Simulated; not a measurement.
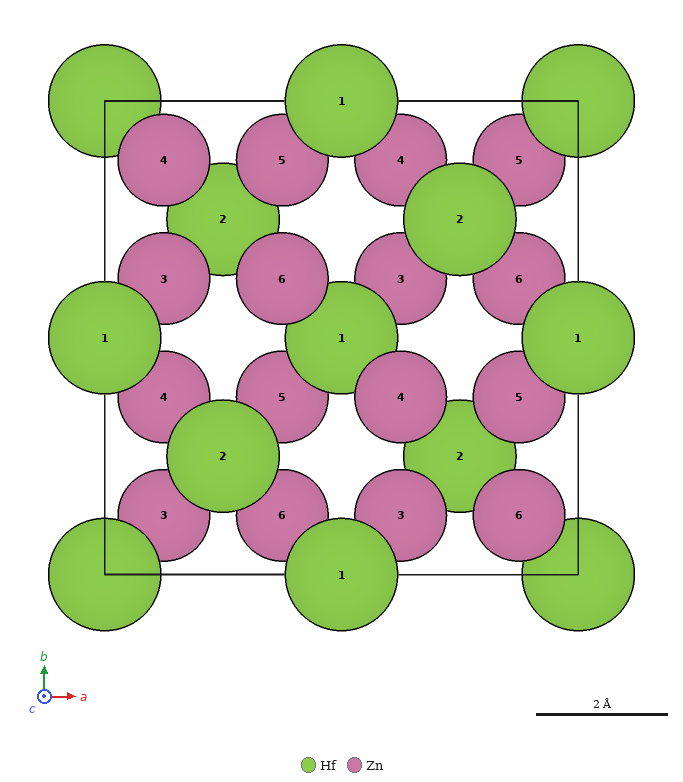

The structure as given in the input (spheres-only view of the cell 4 times as large as that of the calculation, set on its symmetry axes, along the c axis; atoms are numbered from 1 in the order of the input).

**Single-point calculation of HfZn2**

System: HfZn2 (Fd-3m, 6 atoms in the cell).
Method: DFT, r2SCAN, plane waves, PAW, no spin polarisation.

The structure derives from an entry of the Crystallography Open Database. Figures and captions count atoms from 1; the log counts them from 0 in places.

## The program's output
```
Engine: dft, x86_64-unknown-linux-gnu
Pseudopotentials: kind: paw
Pseudopotential: Hf, paw, valence charge 26, recommended cutoff 520 eV (normal), Hf.paw
Pseudopotential: Zn, paw, valence charge 20, recommended cutoff 660 eV (normal), Zn.paw
Functional definition: r2SCAN
  parameter k0 = 0.174
  parameter k1 = 0.065
  parameter a1 = 4.9479
  exchange = r2scan_x(k0 = k0, k1 = k1, a1 = a1)
  correlation = r2scan_c
Crystal: 6 atoms, lattice volume = 96.535 Å³
Basis set: ecut = 660 eV, 3719 PW (Γ), exchange–correlation on 300×300×300 points (64 copies of the dense FFT grid, shifted against one another)
Bands: 80, of which v1, the nominal top of the filled ones, is band 66 counted from 1 (65 counted from 0)
Symmetry: 48 space group operations
Space group: Fd-3m (ITA 227), of the structure as read, at distance tolerance 4.6e-5 Å
k-points: 47 of 1000
Non-local potential: Hf, projectors of the file, l = 0: 3, l = 1: 3, l = 2: 2, l = 3: 3
Non-local potential: Zn, projectors of the file, l = 0: 3, l = 1: 3, l = 2: 3, l = 3: 1
PAW form: soft (Blöchl's): semilocal exchange-correlation on the pseudo side does not see the compensation charge
PAW frozen core: Hf, regenerated for the run's functional (the file was generated under x = pbe(κ = 0.804, μ = 0.2195149727645171), c = pbe(β = 0.06672455060314922))
PAW frozen core: Zn, regenerated for the run's functional (the file was generated under x = pbe(κ = 0.804, μ = 0.2195149727645171), c = pbe(β = 0.06672455060314922))
PAW one-centre angular grid: Hf, 974 points (default); XC on 249 of its mesh's 603 points in the sphere
PAW one-centre angular grid: Zn, 590 points (default); XC on 224 Gauss nodes
Initial density: superposition of atomic densities (chi_scale 0.1, normalization cell, long waves kept (reshape's long-wave potential 0.00 eV rms))
Initial wavefunctions: pseudopotential atomic-orbital guess
Functional: x = r2scan, c = r2scan; τ floored in thin density (d = 2e-4 eV/Å³)
SCF iter   1: F=—  HF=-61460.709495 eV  |F-HF|=—  |Δ(HF+E_count)|=         —  Δρ=1.40e-1  dr2=2.38e1  dr2_τ=4.72e-1  ethr=3.10e-3  ⟨swp⟩=4.7  Hψ=11062  notcnv=0  defer=82
preconditioner: auto → Kerker (q_TF=auto, 2.874 Å⁻¹)  [metal: Δε(μ)=0.008 eV  Ē_g=15.502 eV  σ=0.100 eV  W_gap=0.04  n_scr=50 (ndim 8)  ℏωp=37.0 eV  f_vac=0.000  D(μ)=6.50/eV (n_scr^D=64)]
SCF iter   2: F=—  HF=-61457.900560 eV  |F-HF|=—  |Δ(HF+E_count)|=    2.81e0  Δρ=6.83e-2  dr2=9.00e0  dr2_τ=2.87e-1  ethr=3.10e-3  ⟨swp⟩=2.0  Hψ=5953  notcnv=0  defer=273
SCF iter   3: F=—  HF=-61456.674144 eV  |F-HF|=—  |Δ(HF+E_count)|=    1.23e0  Δρ=3.32e-2  dr2=2.43e0  dr2_τ=4.61e-2  ethr=3.10e-3  ⟨swp⟩=2.2  Hψ=4718  notcnv=0  defer=255
SCF iter   4: F=—  HF=-61456.308220 eV  |F-HF|=—  |Δ(HF+E_count)|=   3.66e-1  Δρ=1.57e-2  dr2=1.38e-1  dr2_τ=1.73e-2  ethr=1.84e-3  ⟨swp⟩=3.9  Hψ=6921  notcnv=0  defer=247
SCF iter   5: F=—  HF=-61456.292991 eV  |F-HF|=—  |Δ(HF+E_count)|=   1.52e-2  Δρ=1.00e-2  dr2=6.04e-2  dr2_τ=2.33e-3  ethr=1.05e-4  ⟨swp⟩=2.1  Hψ=5403  notcnv=0  defer=233
SCF iter   6: F=—  HF=-61456.301982 eV  |F-HF|=—  |Δ(HF+E_count)|=   8.99e-3  Δρ=3.35e-3  dr2=6.39e-3  dr2_τ=1.31e-3  ethr=4.58e-5  ⟨swp⟩=2.0  Hψ=7042  notcnv=0  defer=233
SCF iter   7: F=—  HF=-61456.298271 eV  |F-HF|=—  |Δ(HF+E_count)|=   3.71e-3  Δρ=1.32e-3  dr2=1.49e-3  dr2_τ=8.19e-5  ethr=4.84e-6  ⟨swp⟩=2.0  Hψ=5811  notcnv=0  defer=233
SCF iter   8: F=—  HF=-61456.298244 eV  |F-HF|=—  |Δ(HF+E_count)|=   2.79e-5  Δρ=2.63e-4  dr2=3.37e-5  dr2_τ=3.08e-6  ethr=1.13e-6  ⟨swp⟩=2.0  Hψ=5862  notcnv=0  defer=233
SCF iter   9: F=—  HF=-61456.298467 eV  |F-HF|=—  |Δ(HF+E_count)|=   2.23e-4  Δρ=5.43e-5  dr2=2.58e-6  dr2_τ=2.43e-7  ethr=2.55e-8  ⟨swp⟩=2.0  Hψ=6650  notcnv=0  defer=233
SCF iter  10: F=—  HF=-61456.298468 eV  |F-HF|=—  |Δ(HF+E_count)|=   8.77e-7  Δρ=1.59e-5  dr2=2.89e-7  dr2_τ=4.32e-8  ethr=1.96e-9  ⟨swp⟩=2.0  Hψ=5866  notcnv=0  defer=233
SCF iter  11: F=-61456.298468 eV  HF=-61456.298468 eV  |F-HF|=5.76e-8  |Δ(HF+E_count)|=   5.16e-8  Δρ=1.12e-5  dr2=6.77e-8  dr2_τ=2.64e-9  ethr=7.58e-11  ⟨swp⟩=10.4  Hψ=16770  notcnv=0
SCF 1 converged in 11 iterations: F = -61456.298468 eV  dr2 = 6.77e-8
  greatest PAW one-centre occupation: 0.999 electrons in one spin orbital (limit 2), on the Zn atom at site 3 (counted from 0), in its partial waves of l = 0
```

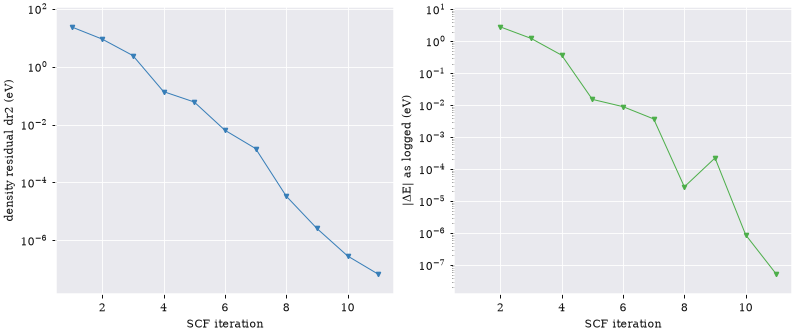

Convergence of the self-consistent field: density residual dr2 and size of the energy change against the SCF iteration. The residual falls at every step.

```
SCF converged after 11 iterations
Free energy (F): -61456.298468 eV
Harris-Foulkes:  -61456.298468 eV  (|F-HF|=5.76e-8)
Internal energy: -61456.263023 eV  (E = F + TS)
E sigma→0 (E₀):  -61456.280745 eV
Entropy (-TS):   -0.035445 eV (-5.907 meV/atom)
Fermi energy:    16.940654 eV
--- Per-component energies (eV) ---
  E_band       = -2107.920897
  E_kinetic    = 3058.174443
  E_local      = -40789.947071  (includes V_loc(G=0)·N_el)
  E_nonlocal   = 8609.651056
  E_hartree    = 14863.882729
  E_xc         = -1668.858189
  E_vxc        = -1438.444255  (∫ρ·V_xc dr)
  E_paw        = -21450.503632  (= ΣΔE_a)
  E_vpaw       = -1369.822815  (= ΣTr[D̂ρ^β])
  E_aug_tail   = 0.000001  (compensation charges beyond the density's cutoff)
  E_vtau       = 94.730124  (kinetic-family band-sum trace: ∫τ·v_τ [+ j·A + Jᵃ·Aᵃ] dr)
  E_ewald      = -24077.971825
  E_core_change = -0.690534  (= ΣΔE_core)
  E_smearing   = -0.035445  (= −TS)
  E_closure    = -0.000000  (closes the sum)
  Σ components = -61456.298468   (vs F -61456.298468, Δ=0.00e0)
--- Forces (eV/Å), atoms counted from 1 ---
  atom   1  Hf     0.00000000    -0.00000000     0.00000000
  atom   2  Hf    -0.00000000     0.00000000     0.00000000
  atom   3  Zn     0.00000000    -0.00000000     0.00000000
  atom   4  Zn     0.00000000    -0.00000000    -0.00000000
  atom   5  Zn     0.00000000    -0.00000000     0.00000000
  atom   6  Zn     0.00000000    -0.00000000     0.00000000
  max |Σ_I F_I| component: 9.25e-18 eV/Å
--- Stress (GPa, compression-positive) ---
       -0.086676       0.000000       0.000000
        0.000000      -0.086676       0.000000
        0.000000       0.000000      -0.086676
  P = ⅓ Tr σ = -0.0867 GPa (-0.867 kbar)
--- Band table (eV; the first three rows and the last of 47) ---
  k-point 0: bands = ["-113.3318", "-113.3271", "-113.3271", "-113.3271", "-65.9299", "-65.8895", "-65.8895", "-65.8895", "-65.8315", "-65.8315", "-65.8264", "-65.8264", "-65.8264", "-65.8147", "-65.8147", "-65.8147", "-46.7202", "-46.6737", "-14.7819", "-14.7819", "-14.7819", "-14.5453", "-14.5453", "-14.5453", "4.8553", "4.8659", "4.8659", "4.8659", "4.8685", "4.8685", "4.8685", "4.8901", "4.8901", "4.8901", "4.9000", "4.9000", "4.9000", "4.9069", "6.7624", "8.5486", "8.8307", "8.8307", "8.8307", "9.1459", "9.1459", "9.3378", "9.3378", "9.3378", "9.9726", "9.9726", "9.9726", "9.9793", "9.9793", "9.9793", "9.9983", "9.9983", "10.4441", "10.4441", "10.4441", "14.7865", "14.9756", "14.9756", "15.0410", "15.0410", "15.0410", "15.8822", "15.8822", "15.8822", "19.7617", "21.2387", "21.2387", "21.2387", "21.4796", "21.4796", "23.9579", "23.9579", "23.9579", "24.4425", "24.4425", "24.4425"]
  k-point 1: bands = ["-113.3317", "-113.3272", "-113.3271", "-113.3271", "-65.9291", "-65.8901", "-65.8894", "-65.8894", "-65.8314", "-65.8314", "-65.8266", "-65.8263", "-65.8263", "-65.8150", "-65.8150", "-65.8147", "-46.7193", "-46.6745", "-14.7846", "-14.7846", "-14.7814", "-14.5465", "-14.5426", "-14.5426", "4.8559", "4.8645", "4.8645", "4.8658", "4.8687", "4.8709", "4.8709", "4.8891", "4.8891", "4.8899", "4.8998", "4.8998", "4.9000", "4.9063", "6.8590", "8.5806", "8.8398", "8.8499", "8.8499", "9.1564", "9.1564", "9.3284", "9.3486", "9.3486", "9.9468", "9.9561", "9.9561", "9.9718", "9.9763", "9.9763", "9.9928", "9.9928", "10.4000", "10.4000", "10.4441", "14.0799", "14.8433", "14.8626", "14.8626", "15.1035", "15.1035", "16.0610", "16.0610", "16.5551", "20.0790", "21.2850", "21.2850", "21.2946", "21.4136", "21.4136", "22.9337", "23.3945", "23.3945", "24.7716", "24.7716", "24.9460"]
  k-point 2: bands = ["-113.3314", "-113.3274", "-113.3271", "-113.3271", "-65.9269", "-65.8917", "-65.8891", "-65.8891", "-65.8309", "-65.8309", "-65.8272", "-65.8261", "-65.8261", "-65.8160", "-65.8160", "-65.8147", "-46.7169", "-46.6769", "-14.7913", "-14.7913", "-14.7805", "-14.5494", "-14.5359", "-14.5359", "4.8575", "4.8636", "4.8636", "4.8657", "4.8693", "4.8742", "4.8742", "4.8869", "4.8869", "4.8894", "4.8990", "4.8990", "4.9000", "4.9048", "7.1359", "8.6744", "8.8674", "8.9021", "8.9021", "9.1885", "9.1885", "9.3057", "9.3831", "9.3831", "9.8539", "9.8981", "9.8981", "9.9672", "9.9672", "9.9694", "9.9883", "9.9883", "10.2798", "10.2798", "10.4441", "12.9201", "14.6296", "14.6455", "14.6455", "15.3298", "15.3298", "16.3847", "16.3847", "17.3496", "20.5097", "21.1942", "21.1979", "21.1979", "21.4664", "21.4664", "22.6479", "22.6479", "22.7704", "25.0023", "25.0023", "25.1669"]
  k-point 46: bands = ["-113.3294", "-113.3294", "-113.3271", "-113.3271", "-65.9088", "-65.9088", "-65.8873", "-65.8873", "-65.8300", "-65.8300", "-65.8261", "-65.8261", "-65.8219", "-65.8219", "-65.8184", "-65.8184", "-46.6969", "-46.6969", "-14.8354", "-14.8354", "-14.6664", "-14.6664", "-14.4937", "-14.4937", "4.8632", "4.8632", "4.8695", "4.8695", "4.8743", "4.8743", "4.8801", "4.8801", "4.8879", "4.8879", "4.8912", "4.8912", "4.8981", "4.8981", "8.7873", "8.7873", "9.1353", "9.1353", "9.2895", "9.2895", "9.3640", "9.3640", "9.5609", "9.5609", "9.6312", "9.6312", "9.7320", "9.7320", "9.8821", "9.8821", "9.9259", "9.9259", "10.0253", "10.0253", "10.5404", "10.5404", "12.5684", "12.5684", "15.8203", "15.8203", "16.9482", "16.9482", "17.9263", "17.9263", "19.3314", "19.3314", "20.0455", "20.0455", "22.5438", "22.5438", "23.2789", "23.2789", "24.9039", "24.9039", "25.9219", "25.9219"]
```

The run was set up as follows.

## Input
```yaml
crystal:
  lattice:
    - [0.0, 3.6409801328, 3.6409801328]
    - [3.6409801328, 0.0, 3.6409801328]
    - [3.6409801328, 3.6409801328, 0.0]
  atoms:
    - { symbol: Hf, position: [0.5, 0.5, 0.5] }
    - { symbol: Hf, position: [0.75, 0.75, 0.75] }
    - { symbol: Zn, position: [0.125, 0.125, 0.125] }
    - { symbol: Zn, position: [0.625, 0.125, 0.125] }
    - { symbol: Zn, position: [0.125, 0.125, 0.625] }
    - { symbol: Zn, position: [0.125, 0.625, 0.125] }
basis:
  ecutrho_ratio: 12
kpoints:
  mp_grid: { grid: [10, 10, 10] }
hamiltonian:
  xc: r2scan
  pseudopotentials: { kind: paw, source: dft }
scf:
  occupations: { method: gaussian, width: 0.1 }
  mixing: { algorithm: msr1, beta: 0.2, ndim: 8 }
output:
  forces: true
  eigenvalues: true
  stress: true
```

Launch command:
```bash
dft run input.yaml --threads 1 --pin off --max-ram 2560MiB --backend cpu --events-out ev --progress --plain --runs-dir out
```

## Summary

| quantity | value |
| --- | --- |
| outcome | converged |
| space group (tolerance 0.01 Å) | Fd-3m (227) |
| electrons treated | 132 |
| free energy | −61456.2985 eV |
| Fermi energy | 16.941 eV |
| gap on the k-point mesh | none (metallic) |
| pressure | −0.09 GPa |
| largest force (length of the vector) | under 0.001 eV/Å |
| hardware | 1 thread of Intel Xeon @ 2.50GHz (Skylake/Cascade Lake), 256 GiB of memory available, shared host |
| wall time | 1.8 min |
| peak memory | 2.2 GiB |

## Notes

Settings chosen away from the usual ones: basis.ecutrho_ratio set to 12; scf.mixing.algorithm set to msr1; scf.mixing.beta set to 0.2; scf.mixing.ndim set to 8; hamiltonian.pseudopotentials set to {"kind": "paw", "source": "dft"}; basis.ecutwfc removed. Spin–orbit coupling is left out, which matters for Hf.
